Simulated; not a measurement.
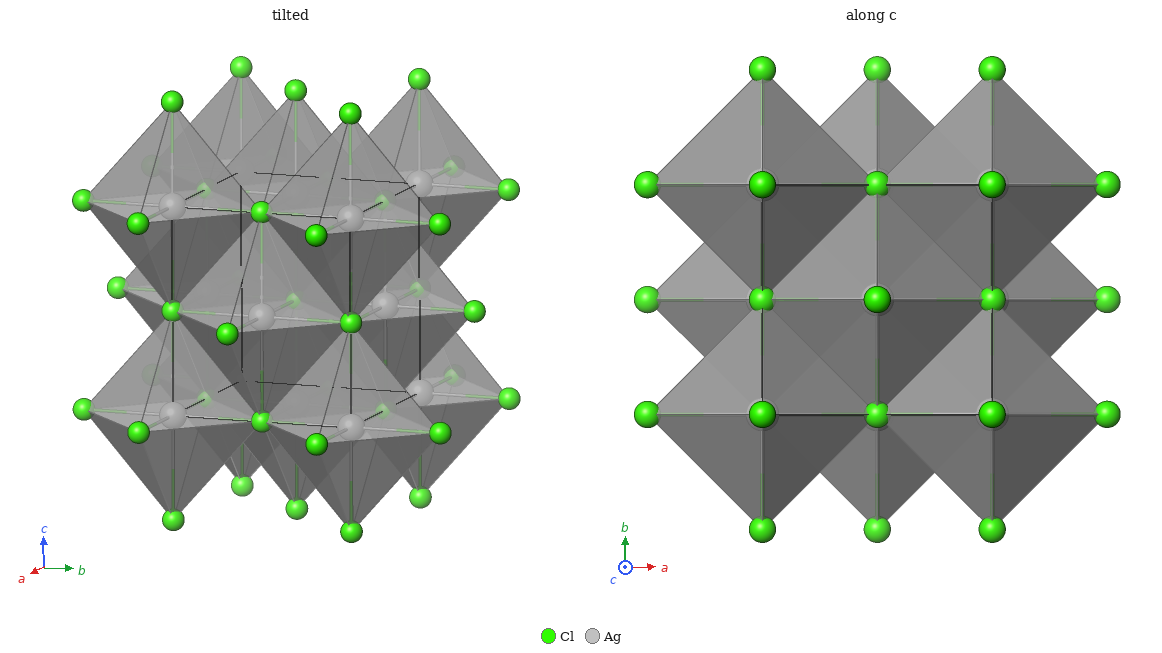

Crystal structure, polyhedral style, seen slightly off an axis and along the c axis. One drawn cell (a repeat of the simulation cell) is framed, with atoms on its boundary repeated. A few atoms beyond the faces are included.

AgCl, a = 5.277 Å, b = 5.277 Å, c = 5.892 Å, α = 89.55°, β = 89.55°, γ = 89.98°. Strictly the space group is C2/m (No. 12, within 0.01 Å). It is a distorted form of a face-centred cubic structure, space group Fm-3m (No. 225) within 0.45 Å: rock salt (NaCl type). The model was built from a structure listed in the Materials Project. The cell was then strained or its atoms displaced on purpose. A calculation with the program used it as input.

This one geometry was computed with an electronic-structure code (DFT, plane waves, PAW) at three levels of theory: r2SCAN, PBE and HSE06. It was relaxed with r2SCAN and then strained.

> Which level gives the highest pressure at this volume, and what does that say about its equilibrium volume?

Highest: PBE (5.0 GPa) and HSE06 (4.9 GPa), which points to the largest equilibrium volume. Lowest, with the smallest volume: r2SCAN (3.4 GPa). Levels within 0.5 GPa of each other can't be told apart.

> How does the band gap change with the level of theory?

PBE: a gap of 0.60 eV, indirect; r2SCAN: a gap of 1.14 eV, indirect; HSE06: a gap of 2.04 eV, indirect.

> Collect the results in a table.

| level | cutoff (eV) | k-mesh of the run's cell | gap (eV) | pressure (GPa) |
| --- | --- | --- | --- | --- |
| r2SCAN | 500 | 6×6×6 | 1.14 | 3.4 |
| PBE | 420 | 6×6×6 | 0.60 | 5.0 |
| HSE06 | 420 | 4×4×4 | 2.04 | 4.9 |

Gaps are taken on the k-mesh, the band path or extra points of each run.

Wall-clock times with 4 atoms in the input: PBE single point, 5.2 s; r2SCAN single point, 11 s; HSE06 single point, 71 s. They ran on 4 threads of Arm Neoverse V1. Launch command: `dft run input.yaml --threads 4 --pin off --max-ram 4608MiB --backend cpu --events-out ev --progress --plain --runs-dir out`. Each time covers all that its run computed. The hosts were shared with other jobs. The program was a development build.
